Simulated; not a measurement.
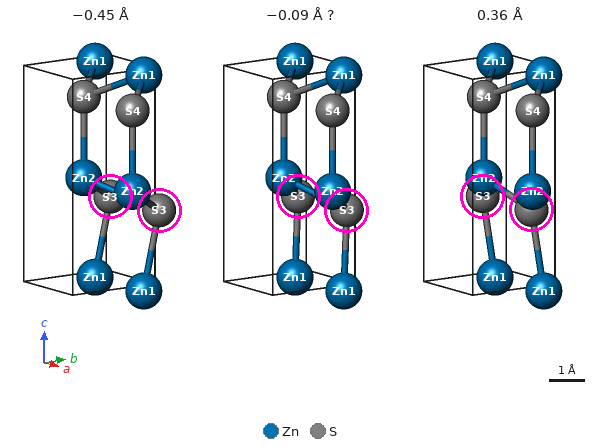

Energy scan for a crystal of ZnS (P6_3mc), in which S3 (one in each cell of 4 atoms) is moved towards the nearest copy of atom 3 (S) at 3.845 Å, all else fixed. The picture is a ball-and-stick view of the cell of the calculation, repeated 2 × 1 × 1 with one cell outlined, seen slightly off an axis. The ringed atoms are those of the scanned coordinate.

These are results of DFT PBE, scalar-relativistic, plane waves, PAW, not measurements. (plane-wave cutoff 420 eV; k-point mesh 12 × 12 × 4; occupations gaussian; smearing width 0.05 eV; no spin polarisation). Energies (free energies at the smearing named) are counted from the relaxed crystal.

```json
{"displacement (Å)": "−0.45", "ΔE (meV/cell)": "694"}
{"displacement (Å)": "−0.27", "ΔE (meV/cell)": "230"}
{"displacement (Å)": "−0.09", "ΔE (meV/cell)": "?"}
{"displacement (Å)": "0.00", "ΔE (meV/cell)": "0"}
{"displacement (Å)": "0.18", "ΔE (meV/cell)": "99"}
{"displacement (Å)": "0.36", "ΔE (meV/cell)": "424"}
```

Q: Fill in the missing row.

A: A straight line between the two neighbours gives 77 meV/cell. A cubic through the four nearest rows (−0.45, −0.27, 0.00, 0.18) gives, with Lagrange weights, (−0.0857)(694) + (0.4000)(230) + (0.8000)(0) + (−0.1143)(99) = 21 meV/cell. The calculation gives 24 meV/cell, so the cubic is 3 meV/cell too low and the straight line 53 meV/cell too high, as the curve bends upwards here.

The whole profile:

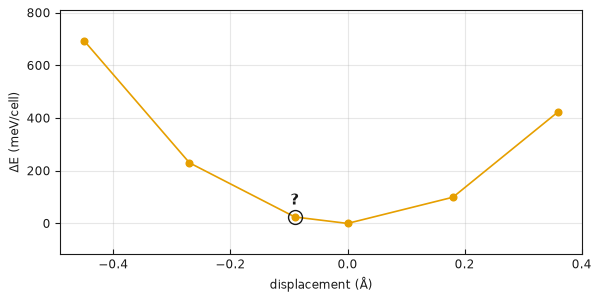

Time and hardware: 6 of the runs behind this (PBE single point; inputs of 4 atoms) took 11 to 52 s of wall time each (median 40 s), on one thread of Arm Neoverse V2. Launch command: `dft run input.yaml --threads 1 --pin off --max-ram 2560MiB --backend cpu --events-out ev --progress --plain --runs-dir out`. The hosts were shared with other jobs. The program was a development build.
